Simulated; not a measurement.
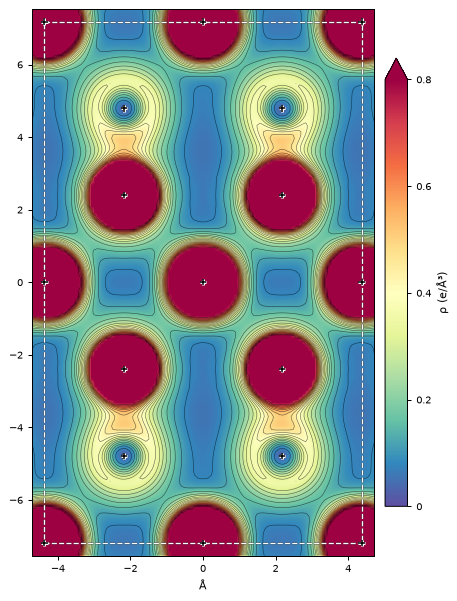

The valence electron density on a plane through atoms (crosses mark nuclei in the plane).

These are results of an electronic-structure code, DFT r2SCAN, scalar-relativistic, plane waves, PAW, not measurements.

Candidates:
A. SnSe, a = 11.44 Å, b = 4.15 Å, c = 4.36 Å, α = 90.00°, β = 90.00°, γ = 90.00°. Space group Pnma; a generated structure, not necessarily the stable one; computed pressure about 2 GPa in this cell.
B. La2Si3Rh, a = 8.29 Å, b = 8.29 Å, c = 8.74 Å, α = 90.00°, β = 90.00°, γ = 120.00°. Space group P6/mmm; a structure from a database of computed crystals, not necessarily the ambient phase; computed without spin polarisation.

Question: Which candidate gave the map?

Answer: Candidate B: La2Si3Rh on the (110) plane of the calculation cell, which holds La, Si and Rh. Si–Rh (2.39 Å): ρ is about 0.54 e/Å³ halfway. La–Rh (3.24 Å): ρ at the midpoint is about 0.18 e/Å³.

Cost: of two timed runs behind this, the shorter took 40 s of wall time and the longer 2.3 min, on 4 to 8 threads of Intel Xeon Platinum 8175M (Skylake/Cascade Lake) or Intel Xeon Platinum 8259CL (Skylake/Cascade Lake). Shared hosts; development build.
